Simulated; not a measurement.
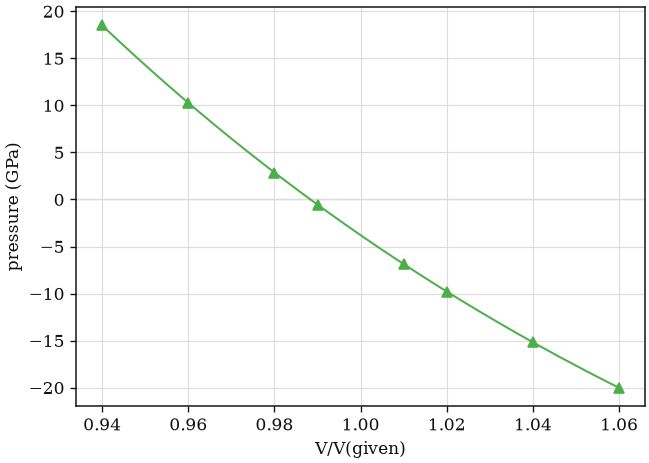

Plotted: pressure against V/V(given).

Method: periodic Kohn-Sham DFT of a crystal at fixed atoms, scaled to the stated factor times the given cell; pressure positive in compression. Level: PBEsol.

Q: For which of these solids was it computed?
A. Sn, I4/mmm (No. 139), 29.5 Å³/atom
B. TaN, P-62m (No. 189), 11.3 Å³/atom
C. Li, P6_3/mmc (No. 194), 21.3 Å³/atom

A: B, TaN: pressure from −20.0 GPa to 18.5 GPa. The others give: Li, pressure from −1.100 GPa to 0.095 GPa; Sn, pressure from −5.013 GPa to −1.709 GPa.

For Li, limits of the calculation: PAW files made with PBE; the atomic fractions, and in a volume scan the shape, are frozen while scaling, which makes layered, chain and framework solids too stiff.

For Sn, limits of the calculation: PAW files made with PBE; field gradient without spin-orbit coupling on heavy atoms; no gap: field gradients move with the k mesh; the volumes run don't bracket the minimum of the energy, so any equilibrium value is extrapolated; the atomic fractions, and in a volume scan the shape, are frozen while scaling, which makes layered, chain and framework solids too stiff.

For TaN, limits of the calculation: field gradient without spin-orbit coupling on heavy atoms; no gap: field gradients move with the k mesh; no spin-orbit coupling on heavy atoms; the atomic fractions, and in a volume scan the shape, are frozen while scaling, which makes layered, chain and framework solids too stiff.

Cost: 18 timed runs behind this needed 2.4 to 80 s of wall time each (median 14 s), on 1 to 2 threads of Arm Neoverse V1 or Arm Neoverse V2. Launch command of the longest: `dft run input.yaml --threads 2 --pin off --max-ram 8192MiB --backend cpu --events-out ev --progress --plain --runs-dir out`. The hosts were shared with other jobs. The program was a development build.
